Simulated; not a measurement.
# Geometry relaxation of InHg

InHg (2 atoms in the cell), computed with DFT PBE, scalar-relativistic, plane waves, PAW, no spin polarisation.

The structure derives from an entry of the Crystallography Open Database. Figures and captions count atoms from 1; the log counts them from 0 in places.

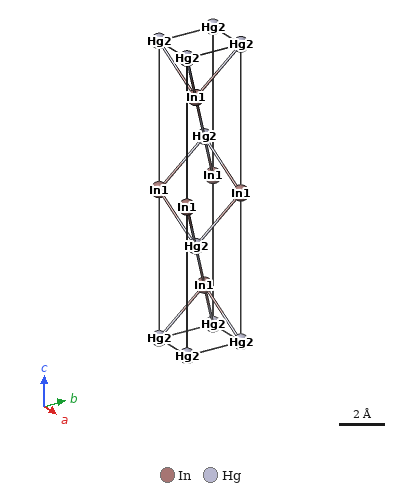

*The structure as given in the input (ball-and-stick view of the cell 3 times as large as that of the calculation, set on its symmetry axes, seen slightly off an axis; atoms are numbered from 1 in the order of the input). An atom can appear more than once, as a periodic image.*

### The input
```yaml
crystal:
  lattice:
    - [1.8587590365, 1.0731550301, 4.54829586]
    - [-1.8587590365, 1.0731550301, 4.54829586]
    - [0.0, -2.1463100601, 4.54829586]
  atoms:
    - { symbol: In, position: [0.5, 0.5, 0.5] }
    - { symbol: Hg, position: [0.0, 0.0, 0.0] }
basis:
  ecutwfc: 420
kpoints:
  mp_grid: { grid: [12, 12, 12] }
hamiltonian:
  xc: pbe
scf:
  occupations: { method: gaussian, width: 0.1 }
output:
  forces: true
  stress: true
  eigenvalues: true
  write_density: true
  write_potential: true
  elf: true
  volumetric_format: npy
relax:
  adjacent_minimum: "off"
  f_tol: 0.02
  max_steps: 70
  cell: { stress_tol: 0.1 }
```

Command:
```bash
dft run input.yaml --threads 2 --pin off --max-ram 5120MiB --backend cpu --events-out ev --progress --plain --runs-dir out
```

### The program's output
```
Engine: dft, x86_64-unknown-linux-gnu
Pseudopotentials: kind: paw
Pseudopotential: In, paw, valence charge 13, recommended cutoff 420 eV (normal), In.paw
Pseudopotential: Hg, paw, valence charge 20, recommended cutoff 420 eV (normal), Hg.paw
Functional definition: PBE
  parameter kappa = 0.804
  parameter beta = 0.06672455060314922
  exchange = pbe_x(kappa = kappa, mu = beta*pi^2/3)
  correlation = pbe_c(beta = beta)
Crystal: 2 atoms, lattice volume = 54.436 Å³
Basis set: ecut = 420 eV, 1053 PW (Γ), exchange–correlation on 72×72×72 points (8 copies of the dense FFT grid, shifted against one another)
Bands: 21, of which v1, the nominal top of the filled ones, is band 17 counted from 1 (16 counted from 0)
Symmetry: 12 space group operations
Space group: R-3m (ITA 166), of the structure as read, at distance tolerance 3.8e-5 Å
k-points: 189 of 1728
Non-local potential: In, projectors of the file, l = 0: 2, l = 1: 2, l = 2: 2, l = 3: 2
Non-local potential: Hg, projectors of the file, l = 0: 3, l = 1: 2, l = 2: 2, l = 3: 1
PAW form: soft (Blöchl's): semilocal exchange-correlation on the pseudo side does not see the compensation charge
PAW one-centre angular grid: In, 590 points (default); XC on 64 Gauss nodes
PAW one-centre angular grid: Hg, 590 points (default); XC on 64 Gauss nodes
Initial density: superposition of atomic densities (neutral atoms: chi_scale 0, normalization atom), corrected by the library's trained network
Initial wavefunctions: pseudopotential atomic-orbital guess
Functional: x = pbe(κ = 0.804, μ = 0.2195149727645171), c = pbe(β = 0.06672455060314922)
SCF iter   1: F=—  HF=-19411.317879 eV  |F-HF|=—  |Δ(HF+E_count)|=         —  Δρ=9.04e-4  dr2=5.93e-4  ethr=1.77e-3  ⟨swp⟩=5.9  Hψ=17279  notcnv=0
preconditioner: auto → Kerker (q_TF=auto, 2.510 Å⁻¹)  [metal: Δε(μ)=0.015 eV  Ē_g=13.865 eV  σ=0.100 eV  W_gap=0.08  n_scr=14 (ndim 8)  ℏωp=25.2 eV  f_vac=0.000  D(μ)=0.97/eV (n_scr^D=2)]
SCF iter   2: F=—  HF=-19411.318471 eV  |F-HF|=—  |Δ(HF+E_count)|=   5.92e-4  Δρ=6.27e-4  dr2=2.87e-4  ethr=1.80e-6  ⟨swp⟩=2.6  Hψ=7991  notcnv=0
SCF iter   3: F=—  HF=-19411.318459 eV  |F-HF|=—  |Δ(HF+E_count)|=   1.21e-5  Δρ=1.50e-4  dr2=2.79e-5  ethr=8.69e-7  ⟨swp⟩=2.0  Hψ=4213  notcnv=0
SCF iter   4: F=—  HF=-19411.318451 eV  |F-HF|=—  |Δ(HF+E_count)|=   7.30e-6  Δρ=7.23e-5  dr2=4.13e-6  ethr=8.45e-8  ⟨swp⟩=2.4  Hψ=5181  notcnv=0
SCF iter   5: F=—  HF=-19411.318452 eV  |F-HF|=—  |Δ(HF+E_count)|=   4.29e-7  Δρ=2.36e-5  dr2=3.35e-7  ethr=1.25e-8  ⟨swp⟩=2.1  Hψ=6045  notcnv=0
SCF iter   6: F=-19411.318452 eV  HF=-19411.318452 eV  |F-HF|=3.51e-8  |Δ(HF+E_count)|=   5.58e-8  Δρ=8.31e-6  dr2=4.64e-8  ethr=3.03e-10  ⟨swp⟩=10.0  Hψ=25806  notcnv=0
SCF 1 converged in 6 iterations: F = -19411.318452 eV  dr2 = 4.64e-8
  greatest PAW one-centre occupation: 1.000 electrons in one spin orbital (limit 2), on the Hg atom at site 1 (counted from 0), in its partial waves of l = 0
relax step   1: F+E_penalty+E_count = -19411.31845196 eV  Δ(F+E_penalty+E_count) = +0.000e0 eV  max|allowed force component| = 1.010e-28 eV/Å  Δτ_max = 0.0000 Å  P = +0.036 GPa  Ω = 54.436 Å³  (6 SCF iters, dr2 threshold 1.00e-7 eV, accepted)
Initial density: handed on by an earlier stage of this run
Initial wavefunctions: pseudopotential atomic-orbital guess (no wavefunctions were taken with the density)
iter 1 solved again at ethr=2.15e-8 eV; its pass at ethr=3.10e-3 eV (dr2=7.08e-6 eV) is discarded
SCF iter   1: F=—  HF=-19411.318453 eV  |F-HF|=—  |Δ(HF+E_count)|=         —  Δρ=8.31e-6  dr2=4.68e-8  ethr=2.15e-8  ⟨swp⟩=4.0  Hψ=28379  notcnv=0
preconditioner: auto → Kerker (q_TF=auto, 2.510 Å⁻¹)  [metal: Δε(μ)=0.014 eV  Ē_g=13.877 eV  σ=0.100 eV  W_gap=0.08  n_scr=14 (ndim 8)  ℏωp=25.2 eV  f_vac=0.000  D(μ)=0.96/eV (n_scr^D=2)]
SCF iter   2: F=—  HF=-19411.318452 eV  |F-HF|=—  |Δ(HF+E_count)|=   9.41e-7  Δρ=5.99e-6  dr2=2.58e-8  ethr=1.42e-10  ⟨swp⟩=1.9  Hψ=5971  notcnv=0
SCF iter   3: F=—  HF=-19411.318452 eV  |F-HF|=—  |Δ(HF+E_count)|=   2.22e-8  Δρ=1.14e-6  dr2=1.68e-9  ethr=7.83e-11  ⟨swp⟩=2.0  Hψ=5275  notcnv=0
SCF iter   4: F=—  HF=-19411.318452 eV  |F-HF|=—  |Δ(HF+E_count)|=  2.55e-11  Δρ=4.63e-7  dr2=3.20e-10  ethr=5.10e-12  ⟨swp⟩=2.2  Hψ=5053  notcnv=0
SCF iter   5: F=-19411.318452 eV  HF=-19411.318452 eV  |F-HF|=7.28e-12  |Δ(HF+E_count)|=  9.09e-11  Δρ=1.45e-7  dr2=1.27e-11  ethr=1.00e-12  ⟨swp⟩=6.3  Hψ=17822  notcnv=0
SCF 2 converged in 5 iterations: F = -19411.318452 eV  dr2 = 1.27e-11
relax step   2: F+E_penalty+E_count = -19411.31845197 eV  Δ(F+E_penalty+E_count) = -9.073e-9 eV  max|allowed force component| = 1.262e-29 eV/Å  Δτ_max = 0.0000 Å  P = +0.036 GPa  Ω = 54.436 Å³  stress off target by 4.34e-2 GPa  SCF on the basis re-selected at this cell (its energy is not comparable with the rows above)  (5 SCF iters)
```

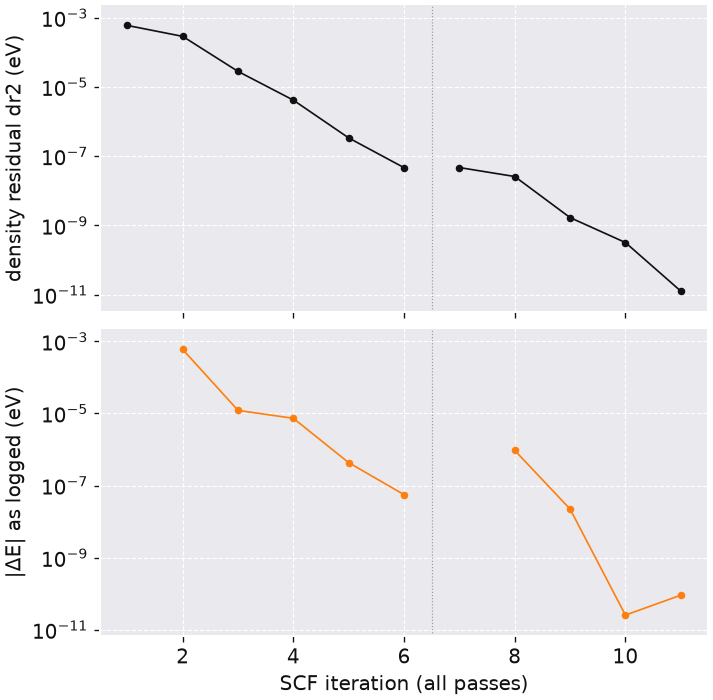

*Convergence of the self-consistent field: density residual dr2 and size of the energy change against the SCF iteration. The dotted lines part the SCF passes of the relaxation: geometry steps, rejected trials and re-solves on a re-selected basis.*

The passes take 6 and 5 iterations.

```
basis re-selected at this cell: Δ(F+E_penalty+E_count) = -9.073e-9 eV, ΔP = -0.000 GPa vs the last step (what re-selecting the basis moved, of the pressure what is left beyond the Pulay correction that the steps carried, after the strain that the cell walked since its last selection, with what the two solves' SCF thresholds leave and, on support functions, any second-order correction that the steps lacked; it is no measure of the basis error at this ecutwfc). This SCF's stress stands 4.34e-2 GPa from its target on what of the cell is left free (relax.cell.stress_tol is 1.00e-1 GPa) and its largest allowed force component is 1.26e-29 eV/Å (relax.f_tol is 2.00e-2 eV/Å): within both
SCF converged after 5 iterations
Free energy (F): -19411.318452 eV
Harris-Foulkes:  -19411.318452 eV  (|F-HF|=7.28e-12)
Internal energy: -19411.313672 eV  (E = F + TS)
E sigma→0 (E₀):  -19411.316062 eV
Entropy (-TS):   -0.004780 eV (-2.390 meV/atom)
Fermi energy:    11.140255 eV
--- Per-component energies (eV) ---
  E_band       = -477.606277
  E_kinetic    = 844.767264
  E_local      = -4009.970209  (includes V_loc(G=0)·N_el)
  E_nonlocal   = 437.728965
  E_hartree    = 1676.522532
  E_xc         = -436.463488
  E_vxc        = -362.260771  (∫ρ·V_xc dr)
  E_paw        = -14096.522519  (= ΣΔE_a)
  E_vpaw       = -740.917587  (= ΣTr[D̂ρ^β])
  E_aug_tail   = 0.000950  (compensation charges beyond the density's cutoff)
  E_ewald      = -3827.377168
  E_smearing   = -0.004780  (= −TS)
  E_closure    = 0.000000  (closes the sum)
  Σ components = -19411.318452   (vs F -19411.318452, Δ=0.00e0)
--- Forces (eV/Å), atoms counted from 1 ---
  atom   1  In     0.00000000    -0.00000000     0.00000000
  atom   2  Hg     0.00000000     0.00000000    -0.00000000
  max |Σ_I F_I| component: 2.52e-29 eV/Å
--- Stress (GPa, compression-positive) ---
        0.032495       0.000000       0.000000
       -0.000000       0.032495       0.000000
        0.000000       0.000000       0.043358
  P = ⅓ Tr σ = 0.0361 GPa (0.361 kbar)
--- Band table (eV; the first three rows and the last of 189) ---
  k-point 0: bands = ["-103.9233", "-52.3819", "-52.3429", "-52.3429", "-3.4838", "-3.4733", "-3.4733", "-3.4107", "-3.4107", "2.2044", "3.9297", "4.1758", "4.1758", "4.3379", "4.3379", "10.3254", "11.1516", "17.0347", "17.0347", "20.5194", "20.9084"]
  k-point 1: bands = ["-103.9233", "-52.3818", "-52.3432", "-52.3430", "-3.4802", "-3.4726", "-3.4653", "-3.4144", "-3.4105", "2.3156", "3.9559", "4.1615", "4.2014", "4.3022", "4.3263", "10.2617", "11.4086", "16.1953", "16.9032", "19.9240", "20.0928"]
  k-point 2: bands = ["-103.9233", "-52.3818", "-52.3437", "-52.3432", "-3.4850", "-3.4564", "-3.4442", "-3.4245", "-3.4089", "2.6411", "3.9996", "4.1503", "4.2207", "4.2623", "4.3051", "10.1676", "12.0140", "14.6021", "16.5997", "18.3621", "19.3190"]
  k-point 188: bands = ["-103.9233", "-52.3819", "-52.3429", "-52.3429", "-3.4654", "-3.4645", "-3.4645", "-3.3961", "-3.3961", "3.8057", "4.1128", "4.1128", "4.1625", "4.3025", "4.3025", "4.6726", "18.0094", "18.0094", "19.0096", "19.0096", "19.3953"]
--- Relaxed structure (1 steps of the walk, 1 accepted, 1 SCFs on fresh bases) ---
  F+E_penalty+E_count = -19411.31845197 eV   max|allowed force component| = 1.262e-29 eV/Å   (the final SCF, on the basis selected at the relaxed cell)
  cell:  # Å, volume = 54.4359 Å³
    - [1.8587590364867863, 1.0731550300909618, 4.548295859996067]
    - [-1.8587590364867863, 1.0731550300909618, 4.548295859996067]
    - [0.0, -2.1463100601319245, 4.5482958600078645]
  atoms:
    - { symbol: In, position: [0.5000000000000001, 0.5000000000000001, 0.5] }
    - { symbol: Hg, position: [0.0, 0.0, 0.0] }
```

### Trajectory as extended XYZ (Å, eV, eV/Å), 2 frames, from step=1 to step=2
```
2
Lattice="1.8588 1.0732 4.5483 -1.8588 1.0732 4.5483 0.0000 -2.1463 4.5483" Properties=species:S:1:pos:R:3:forces:R:3 step=1 energy=-19411.31845 pressure_GPa=0.04
In    0.0000    0.0000    6.8224    0.0000   0.0000   0.0000
Hg    0.0000    0.0000    0.0000    0.0000   0.0000   0.0000
2
Lattice="1.8588 1.0732 4.5483 -1.8588 1.0732 4.5483 0.0000 -2.1463 4.5483" Properties=species:S:1:pos:R:3:forces:R:3 step=2 energy=-19411.31845 pressure_GPa=0.04
In    0.0000    0.0000    6.8224    0.0000   0.0000   0.0000
Hg    0.0000    0.0000    0.0000    0.0000   0.0000   0.0000
```

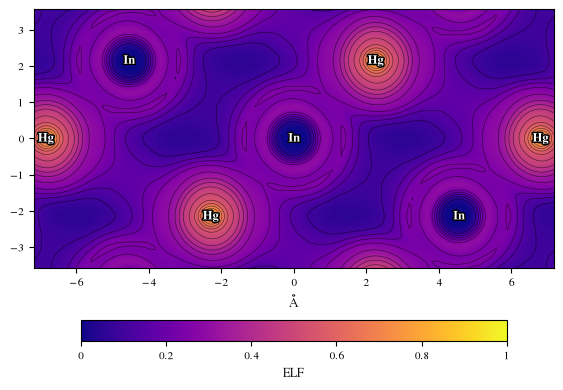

*ELF on the (110) plane of the conventional cell.*

Atoms in the plane: In and Hg. In–Hg (3.13 Å): the ELF is about 0.25 at the midpoint; no shared electron pair. The strong features right at Hg lie inside the PAW spheres (semicore, d or f shells) and say nothing about bonding. The fields are those of the smooth PAW valence density.

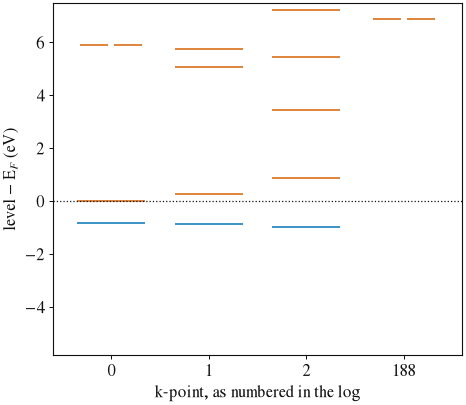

*Kohn–Sham levels near the Fermi level (dotted) at the few k-points that the log prints; levels within 0.02 eV of each other stand side by side.*

The system is metallic on the full mesh.

### Key numbers

- outcome: converged
- space group (tolerance 0.01 Å): R-3m (166)
- electrons treated: 33
- free energy: −19411.3185 eV
- Fermi energy: 11.140 eV
- gap on the k-point mesh: none (metallic)
- pressure: 0.04 GPa
- final volume: 54.44 Å³
- largest force (length of the vector) at the end: under 0.001 eV/Å
- final cell: a = 5.029 Å, b = 5.029 Å, c = 5.029 Å, α = 43.38°, β = 43.38°, γ = 43.38°
- hardware: 2 threads of AMD EPYC (Zen 3), 16 GiB of memory available, shared host
- wall time: 15 s (CPU time 28 s)
- peak memory: 0.55 GiB

### Remarks

Spin–orbit coupling is left out, which matters for Hg.
